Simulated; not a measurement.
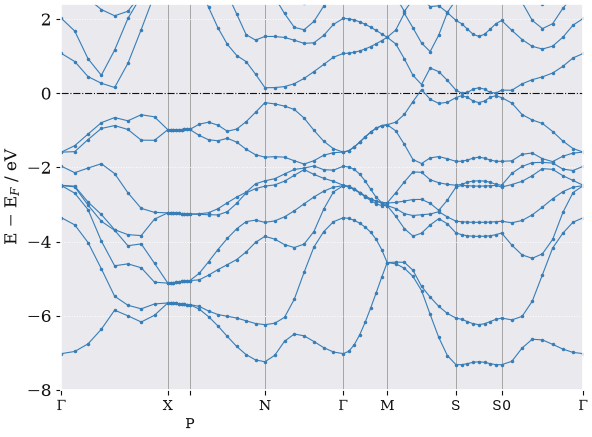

Band structure. Energies are counted from the Fermi level. The path runs straight from each named point to the next.

**Which system does the plot belong to?**
A. LaS, space group Fm-3m, 2 atoms in the cell; r2SCAN
B. TaP, space group I4_1md, 4 atoms in the cell; PBEsol
C. YbP, space group F-43m, 2 atoms in the cell; PBE, no spin polarisation

B. A metal: bands cross the Fermi level along this path. At Γ the nearest levels lie 1.59 eV below and 1.07 eV above the Fermi level. A body-centred tetragonal lattice: the path Γ–X–P–N–Γ–M–S–S0–Γ runs through the special points of its Brillouin zone.

Method: DFT, PBEsol, PAW with the program's default frozen-core files, scalar-relativistic, no spin polarisation, 17×17×17 k mesh, 420 eV cutoff.

Spin-orbit coupling is left out, which matters for Ta.

Cost: 3 timed runs behind this (inputs of 2 to 4 atoms) took 19 to 98 s of wall time each, on one thread (processor not recorded). The program was a development build.
